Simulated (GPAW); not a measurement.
# TiSi (Cmmm) in GPAW: a series of runs

Aim: see how the results for TiSi move with the level of theory and the settings. Levels: PBE+U, LDA+U. Tasks: single point.

Everything below comes from runs of GPAW 26.7.0. Logs are shortened: lines on timing, memory, paths and dates and some standing lists are left out, and cuts for length are marked. The log counts tension as positive stress, the text compression.

### Step 1. The structure

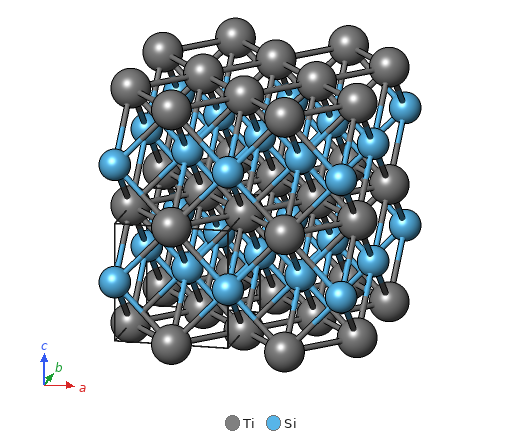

The structure, seen slightly off an axis (titanium grey, silicon blue).

The cell comes from a database or a generator and needn't be the stable form of this composition.

### Step 2. Single point, PBE+U

Contents of run.py:

```python
from ase.dft.bandgap import bandgap
from ase.io import write
from ase.spacegroup import crystal
from ase.units import GPa
from gpaw import GPAW, PW

# Ti 2b
# Si 2d
atoms = crystal(['Ti', 'Si'],
                basis=[[0.5, 0.0, 0.0],
                       [0.0, 0.0, 0.5]],
                spacegroup=65, setting=1,  # Cmmm
                cellpar=[3.632356, 4.235248, 3.803934, 90.0, 90.0, 90.0],
                primitive_cell=True)

calc = GPAW(mode=PW(500),
            xc='PBE',
            kpts={'size': (8, 8, 6), 'gamma': True},
            occupations={'name': 'fermi-dirac', 'width': 0.05},
            setups={'Ti': ':d,3.0'},
            nbands=18,
            maxiter=120,
            txt='gpaw.txt')
atoms.calc = calc
energy = atoms.get_potential_energy()
forces = atoms.get_forces()
stress = atoms.get_stress()
calc.write('gs.gpw')
write('result.traj', atoms)
print(f'Energy: {energy:.6f} eV')
print('Forces (eV/A):')
print(forces.round(4))
print('Stress (GPa):', (stress / GPa).round(3))
print('Fermi level:', round(calc.get_fermi_level(), 4), 'eV')
print(f'Gap: {bandgap(calc)[0]:.4f} eV, direct: {bandgap(calc, direct=True)[0]:.4f} eV')
```

Potentials or basis: GPAW PAW data sets (gpaw-data 1.2.1), pw.

On the command line:

```sh
OMP_NUM_THREADS=1 python run.py
```

gpaw.txt:

```text
__  _  _
 | _ |_)|_||  |
 |__||  | ||/\| - 26.7.0

Input parameters:
  mode=PW(ecut=500.0),
  kpts=MonkhorstPack(size=(8, 8, 6), gamma=True),
  maxiter=120,
  nbands=18,
  occupations=Occupations(name='fermi-dirac', width=0.05),
  setups={'Ti': ':d,3.0'},
  xc=XC(name='PBE')

Diagonalizing LCAO Hamiltonian
Converting LCAO to pw mode

       Si

           Ti

Atoms  # Å, Bohr magnetons
|   | symbol |        x |        y |        z |    initial magnetic moments |
|---|--------|----------|----------|----------|-----------------------------|
| 0 |     Ti | 1.816178 | 0.000000 | 0.000000 | ( 0.0000,  0.0000,  0.0000) |
| 1 |     Si | 0.000000 | 0.000000 | 1.901967 | ( 0.0000,  0.0000,  0.0000) |

Unit cell  # Å
| periodic |        x |         y |        z |  lengths |    angles |
|----------|----------|-----------|----------|----------|-----------|
|      yes | 1.816178 | -2.117624 | 0.000000 | 2.789773 | 90.000000 |
|      yes | 1.816178 |  2.117624 | 0.000000 | 2.789773 | 90.000000 |
|      yes | 0.000000 |  0.000000 | 3.803934 | 3.803934 | 98.763987 |

Number of symmetries: 8
Symmetry operations  # r_c * U_cc + t_c -> r_c
|   | kind |            matrix            |
|---|------|------------------------------|
| 0 |  E   |  1, 0, 0,  0, 1, 0,  0, 0, 1 |
| 1 |  σ   |  1, 0, 0,  0, 1, 0,  0, 0,-1 |
| 2 |  σ   |  0, 1, 0,  1, 0, 0,  0, 0, 1 |
| 3 |  C2  |  0, 1, 0,  1, 0, 0,  0, 0,-1 |
| 4 |  σ   |  0,-1, 0, -1, 0, 0,  0, 0, 1 |
| 5 |  C2  |  0,-1, 0, -1, 0, 0,  0, 0,-1 |
| 6 |  C2  | -1, 0, 0,  0,-1, 0,  0, 0, 1 |
| 7 |  i   | -1, 0, 0,  0,-1, 0,  0, 0,-1 |

BZ-sampling:
  Number of BZ points: 384
  Number of IBZ points: 84

  Monkhorst-Pack size: [8, 8, 6]
  Monkhorst-Pack shift: [0.0625, 0.0625, 0.08333333333333333]

K-points  # in reciprocal-cell coordinates
|     |                                coordinates |     weight |
|-----|--------------------------------------------|------------|
|   0 | (  0.00000000,   0.00000000,   0.00000000) | 0.00260417 |
|   1 | (  0.00000000,   0.00000000,   0.16666667) | 0.00520833 |
|   2 | (  0.00000000,   0.00000000,   0.33333333) | 0.00520833 |
|   3 | (  0.00000000,   0.00000000,   0.50000000) | 0.00260417 |
|   4 | (  0.12500000,  -0.12500000,   0.00000000) | 0.00520833 |
|   5 | (  0.12500000,  -0.12500000,   0.16666667) | 0.01041667 |
|   6 | (  0.12500000,  -0.12500000,   0.33333333) | 0.01041667 |
|   7 | (  0.12500000,  -0.12500000,   0.50000000) | 0.00520833 |
|   8 | (  0.12500000,   0.00000000,   0.00000000) | 0.01041667 |
|   9 | (  0.12500000,   0.00000000,   0.16666667) | 0.02083333 |
| ... |                                            |            |
|  83 | (  0.50000000,   0.50000000,   0.50000000) | 0.00260417 |

Plane wave coefficients: 758
Cutoff: 500.0 eV

Spin-components: 1 (collinear spins)
Bands:           18
Projectors:      11
Spin-degeneracy: 2
Datatype:        complex128

Parallelization:
  kpt:    1
  domain: 1
  band:   1

Density:
  Valence electrons: 16.0
  Components: 1
  Grid points: [15 15 20]
  Charge: 0.0  # |e|

Potential:
  Grid points: [15 15 20]

species:
  Ti:
    name:    Titanium
    Z:       22.0
    valence: 12
    core:    10
    charge:  0.0  # [|e|]
    Hubbard: {U: 3.0,  # eV
              l: 2,
              scale: True}
    compensation charges:
      type: gauss
      rc: 0.38  # [Å]
      lmax: 2
    cutoffs:
      filter: 2.23  # [Å]
      core: 1.02  # [Å]
    projectors
    | kind |    occ | energy [eV] | rcut [Å] |
    |------|--------|-------------|----------|
    |   3s |  2.000 |     -62.623 |    1.270 |
    |   4s |  2.000 |      -4.466 |    1.270 |
    |   3p |  6.000 |     -38.862 |    1.058 |
    |   4p |  0.000 |      -1.466 |    1.058 |
    |   3d |  2.000 |      -4.258 |    1.058 |
    |    d |        |      22.953 |    1.058 |

    Using partial waves for Ti as LCAO basis

  Si:
    name:    Silicon
    Z:       14.0
    valence: 4
    core:    10
    charge:  0.0  # [|e|]
    compensation charges:
      type: gauss
      rc: 0.33  # [Å]
      lmax: 2
    cutoffs:
      filter: 1.86  # [Å]
      core: 2.06  # [Å]
    projectors
    | kind |    occ | energy [eV] | rcut [Å] |
    |------|--------|-------------|----------|
    |   3s |  2.000 |     -10.812 |    1.058 |
    |   3p |  2.000 |      -4.081 |    1.058 |
    |    s |        |      16.399 |    1.058 |
    |    p |        |      23.130 |    1.058 |
    |    d |        |       0.000 |    1.058 |

    Using partial waves for Si as LCAO basis

Reference energy: -31110.358532  # eV

eigensolver:
  PPCG
  Converge bands: occupied
  niter=2

density mixing:
  MSR1-Mixer
  Pratt-step length: 0.05
  Maximum mixing coefficient: 0.75
  Old densities: 10
  SVD Regularization: 0.005
  Good broyden scale: 1.0
  Trust region scale: 1.0
  Backstep threshold: 4.0
  History deletion threshold: 6.0
  Fourier metric: weight=20.0, sigma=0.015

occupation numbers:
  Fermi-Dirac:
    width: 0.0500  # eV

poisson solver:
  ecut: 4000.0  # eV

xc functional:
  name: PBE with 2 nearest neighbor stencil

convergence criteria:
- Maximum [total energy] change in last 3 cyles: 0.0005 eV / valence electron
- Maximum integral of absolute [dens]ity change: 0.0001 electrons / valence electron
- Maximum integral of absolute [eigenst]ate change: 4e-08 eV^2 / valence electron
maximum number of iterations: 120

SCF iterations
|iter     | |      energy | eigst |  dens |
|---------|-|-------------|-------|-------|
|iter:   1| |  -10.938872 | +0.24 |       |
|iter:   2| |  -10.841746 | -2.62 | -1.12 |
|iter:   3| |  -10.628694 | -1.59 | -1.16 |
|iter:   4| |  -10.663775 | -2.63 | -1.64 |
|iter:   5| |  -10.679854 | -3.44 | -1.97 |
|iter:   6| |  -10.684454 | -3.72 | -2.33 |
|iter:   7| |  -10.684964c| -4.91 | -2.93 |
|iter:   8| |  -10.684998c| -5.99 | -3.49 |
|iter:   9| |  -10.685003c| -7.24 | -4.13c|
|iter:  10| |  -10.685004c| -7.58c| -4.70c|

Converged in 10 steps
Energy contributions relative to reference atoms: (reference = -31110.358532)

Energy contributions:
  Kinetic:          12.982938
  Coulomb:         -11.064908
  Zero:             -0.010080
  External:          0.000000
  Xc:              -12.587441
  Entropy:          -0.011026
  Spinorbit:         0.000000
  ----------------------------
  Free energy:     -10.690517
  Extrapolated:    -10.685004

dipole moment: (-7.899429, 0.000000, -12.119267)  # |e|*Ang

Fermi level: 10.108
Eigenvalues  # (at kpt = [0.000, 0.000, 0.000])
| band index |      eig [eV] | occ [0-2] |
|------------|---------------|-----------|
|          0 |       -47.423 |     2.000 |
|          1 |       -23.897 |     2.000 |
|          2 |       -23.339 |     2.000 |
|          3 |       -23.257 |     2.000 |
|          4 |        -1.786 |     2.000 |
|          5 |         7.708 |     2.000 |
[... 8 lines left out ...]
|         14 |        18.391 |     0.000 |
|         15 |        22.438 |     0.000 |
|        ... |               |           |
|         17 |        27.653 |     0.000 |

No gap
No difference between direct/indirect transitions

Forces  # eV/Ang
|       x |       y |       z |
|---------|---------|---------|
| 0.00000 | 0.00000 | 0.00000 |  # Ti   0
| 0.00000 | 0.00000 | 0.00000 |  # Si   1

Stress tensor  # eV/Ang^3
|         x |         y |         z |
|-----------|-----------|-----------|
| -0.030508 |  0.000000 |  0.000000 |
|  0.000000 | -0.020660 |  0.000000 |
|  0.000000 |  0.000000 | -0.035399 |

# Writing to gs.gpw (mode='')
```

Wall time 38 s (1 thread of Intel Xeon Platinum 8259CL at 2.50GHz (Skylake/Cascade Lake), shared host); peak memory 0.16 GiB.

Results:

* Free energy: -10.6905 eV
* Pressure: 4.6 GPa
* Band gap on the k mesh: none (metal or under the smearing width)

Levels at points of the mesh, in eV from the Fermi level:
```tsv
k point	band 6	band 7	band 8	band 9	band 10	band 11
(0.00, 0.00, 0.00)	-2.40	-1.89	-1.44	1.92	2.85	3.59
(0.00, 0.00, 0.50)	-6.72	-1.15	0.77	0.77	2.09	3.72
(0.50, 0.00, 0.00)	-6.51	-2.79	-0.92	2.23	2.78	4.21
(0.50, 0.00, 0.50)	-4.99	-2.85	-1.99	1.54	2.23	2.46
(0.50, 0.50, 0.00)	-3.93	-1.70	-1.22	-0.57	-0.14	3.00
(0.50, 0.50, 0.50)	-3.66	-3.38	-3.26	2.28	2.39	2.42
```

Caveat: the cutoff is short for stress and forces, so pressures can be off by a GPa or more; U without spin polarisation on a metal has little footing; the U is typed as a test and isn't derived for this compound.

### Step 3. Single point, LDA+U

Contents of run.py:

```python
from ase.dft.bandgap import bandgap
from ase.io import read, write
from ase.units import GPa
from gpaw import GPAW, PW, setup_paths

setup_paths.insert(0, '.')

atoms = read('TiSi.cif')

calc = GPAW(mode=PW(450),
            xc='LDA',
            kpts={'size': (6, 5, 6), 'gamma': True},
            occupations={'name': 'fermi-dirac', 'width': 0.05},
            setups={'Si': 'jth', 'Ti': 'jth:d,4.0'},
            nbands=-15,
            maxiter=120,
            txt='gpaw.txt')
atoms.calc = calc
energy = atoms.get_potential_energy()
forces = atoms.get_forces()
stress = atoms.get_stress()
calc.write('gs.gpw')
write('result.traj', atoms)
print(f'Energy: {energy:.6f} eV')
print('Forces (eV/A):')
print(forces.round(4))
print('Stress (GPa):', (stress / GPa).round(3))
print('Fermi level:', round(calc.get_fermi_level(), 4), 'eV')
print(f'Gap: {bandgap(calc)[0]:.4f} eV, direct: {bandgap(calc, direct=True)[0]:.4f} eV')
```

Contents of TiSi.cif:

```cif
data_TiSi
_cell_length_a 3.63235600
_cell_length_b 4.23524800
_cell_length_c 3.80393400
_cell_angle_alpha 90.00000000
_cell_angle_beta 90.00000000
_cell_angle_gamma 90.00000000
_space_group_name_H-M_alt 'Cmmm'
_space_group_name_Hall '-C 2 2'
_space_group_IT_number 65
loop_
_space_group_symop_operation_xyz
'x,y,z'
'-x,-y,-z'
'-x,-y,z'
'x,y,-z'
'x,-y,-z'
'-x,y,z'
'-x,y,-z'
'x,-y,z'
'x+1/2,y+1/2,z'
'-x+1/2,-y+1/2,-z'
'-x+1/2,-y+1/2,z'
'x+1/2,y+1/2,-z'
'x+1/2,-y+1/2,-z'
'-x+1/2,y+1/2,z'
'-x+1/2,y+1/2,-z'
'x+1/2,-y+1/2,z'
loop_
_atom_site_label
_atom_site_type_symbol
_atom_site_symmetry_multiplicity
_atom_site_Wyckoff_symbol
_atom_site_fract_x
_atom_site_fract_y
_atom_site_fract_z
_atom_site_occupancy
Ti1 Ti 2 b 0.5000000000 0.0000000000 0.0000000000 1
Si1 Si 2 d 0.0000000000 0.0000000000 0.5000000000 1
```

Potentials or basis: JTH PAW 2.0, LDA, pw.

On the command line:

```sh
OMP_NUM_THREADS=1 python run.py
```

gpaw.txt:

```text
__  _  _
 | _ |_)|_||  |
 |__||  | ||/\| - 26.7.0

Input parameters:
  mode=PW(ecut=450.00000000000006),
  kpts=MonkhorstPack(size=(6, 5, 6), gamma=True),
  maxiter=120,
  nbands=-15,
  occupations=Occupations(name='fermi-dirac', width=0.05),
  setups={'Si': 'jth', 'Ti': 'jth:d,4.0'},
  xc=XC(name='LDA')

Diagonalizing LCAO Hamiltonian
Converting LCAO to pw mode
    .--------.
   /|        |
  / |        |
 *  |        |
 |  |  Si    |
 |  .--------.
 SiTi       /
 |/        /
 *---Ti---*

Atoms  # Å, Bohr magnetons
|   | symbol |        x |        y |        z |    initial magnetic moments |
|---|--------|----------|----------|----------|-----------------------------|
| 0 |     Ti | 1.816178 | 0.000000 | 0.000000 | ( 0.0000,  0.0000,  0.0000) |
| 1 |     Ti | 0.000000 | 2.117624 | 0.000000 | ( 0.0000,  0.0000,  0.0000) |
| 2 |     Si | 0.000000 | 0.000000 | 1.901967 | ( 0.0000,  0.0000,  0.0000) |
| 3 |     Si | 1.816178 | 2.117624 | 1.901967 | ( 0.0000,  0.0000,  0.0000) |

Unit cell  # Å
| periodic |        x |        y |        z |  lengths |    angles |
|----------|----------|----------|----------|----------|-----------|
|      yes | 3.632356 | 0.000000 | 0.000000 | 3.632356 | 90.000000 |
|      yes | 0.000000 | 4.235248 | 0.000000 | 4.235248 | 90.000000 |
|      yes | 0.000000 | 0.000000 | 3.803934 | 3.803934 | 90.000000 |

Number of symmetries: 8
Symmetry operations  # r_c * U_cc + t_c -> r_c
|   | kind |            matrix            |
|---|------|------------------------------|
| 0 |  E   |  1, 0, 0,  0, 1, 0,  0, 0, 1 |
| 1 |  σ   |  1, 0, 0,  0, 1, 0,  0, 0,-1 |
| 2 |  σ   |  1, 0, 0,  0,-1, 0,  0, 0, 1 |
[... 147 lines left out ...]
|iter:   6| |  -24.429924 | -2.87 | -2.20 |
|iter:   7| |  -24.435109 | -3.55 | -2.46 |
|iter:   8| |  -24.441266c| -3.59 | -2.51 |
|iter:   9| |  -24.441739c| -4.23 | -2.81 |
|iter:  10| |  -24.441901c| -4.84 | -3.43 |
|iter:  11| |  -24.441923c| -5.36 | -3.83 |
|iter:  12| |  -24.441925c| -5.79 | -4.61c|
|iter:  13| |  -24.441926c| -5.97 | -4.98c|
|iter:  14| |  -24.441927c| -6.26 | -5.35c|
|iter:  15| |  -24.441927c| -6.41 | -5.70c|
|iter:  16| |  -24.441928c| -6.60 | -5.90c|
|iter:  17| |  -24.441928c| -6.81 | -6.05c|
|iter:  18| |  -24.441928c| -7.11 | -6.00c|
|iter:  19| |  -24.441928c| -7.47c| -6.32c|

Converged in 19 steps
Energy contributions relative to reference atoms: (reference = -62069.579240)

Energy contributions:
  Kinetic:          37.410915
  Coulomb:         -42.166862
  Zero:             -0.214133
  External:          0.000000
  Xc:              -19.465682
  Entropy:          -0.012332
  Spinorbit:         0.000000
  ----------------------------
  Free energy:     -24.448094
  Extrapolated:    -24.441928

dipole moment: (-24.516419, -28.585612, -28.575317)  # |e|*Ang

Fermi level: 9.441
Eigenvalues  # (at kpt = [0.000, 0.000, 0.000])
| band index |      eig [eV] | occ [0-2] |
|------------|---------------|-----------|
|          0 |       -47.620 |     2.000 |
|        ... |               |           |
|          9 |         3.712 |     2.000 |
|         10 |         5.558 |     2.000 |
|         11 |         7.144 |     2.000 |
|         12 |         7.469 |     2.000 |
|         13 |         7.588 |     2.000 |
|         14 |         7.779 |     2.000 |
[... 8 lines left out ...]
|         23 |        13.570 |     0.000 |
|         24 |        14.397 |     0.000 |
|        ... |               |           |
|         30 |        21.278 |     0.000 |

No gap
No difference between direct/indirect transitions

Forces  # eV/Ang
|        x |       y |       z |
|----------|---------|---------|
|  0.00000 | 0.00000 | 0.00000 |  # Ti   0
| -0.00000 | 0.00000 | 0.00000 |  # Ti   1
|  0.00000 | 0.00000 | 0.00000 |  # Si   2
|  0.00000 | 0.00000 | 0.00000 |  # Si   3

Stress tensor  # eV/Ang^3
|        x |        y |         z |
|----------|----------|-----------|
| 0.001061 | 0.000000 |  0.000000 |
| 0.000000 | 0.008324 |  0.000000 |
| 0.000000 | 0.000000 | -0.007420 |

# Writing to gs.gpw (mode='')
```

Wall time 52 s (1 thread of Arm Neoverse V2, shared host); peak memory 0.19 GiB.

What came out:

```
Free energy            : -24.4481 eV
Pressure               : -0.1 GPa
Band gap on the k mesh : none (metal or under the smearing width)
```

Levels at points of the mesh, in eV from the Fermi level:
```
           k point  band 12  band 13  band 14  band 15  band 16  band 17  band 18  band 19  band 20  band 21
(0.00, 0.00, 0.00)    -2.30    -1.97    -1.85    -1.66    -1.09    -0.29     0.07     2.17     2.99     3.06
(0.00, 0.00, 0.50)    -3.46    -3.29    -3.29    -1.73     0.94     0.94     2.35     2.40     2.48     2.59
(0.50, 0.00, 0.00)    -2.57    -2.30    -2.30    -2.13    -2.13     1.33     1.33     1.85     1.85     2.61
(0.50, 0.00, 0.50)    -4.05    -2.33    -2.33    -0.78    -0.78    -0.41    -0.41     1.67     1.67     3.00
```

Caveat: the cutoff is short for stress and forces, so pressures can be off by a GPa or more; the program truncates these outside data sets; U without spin polarisation on a metal has little footing; the U is typed as a test and isn't derived for this compound.
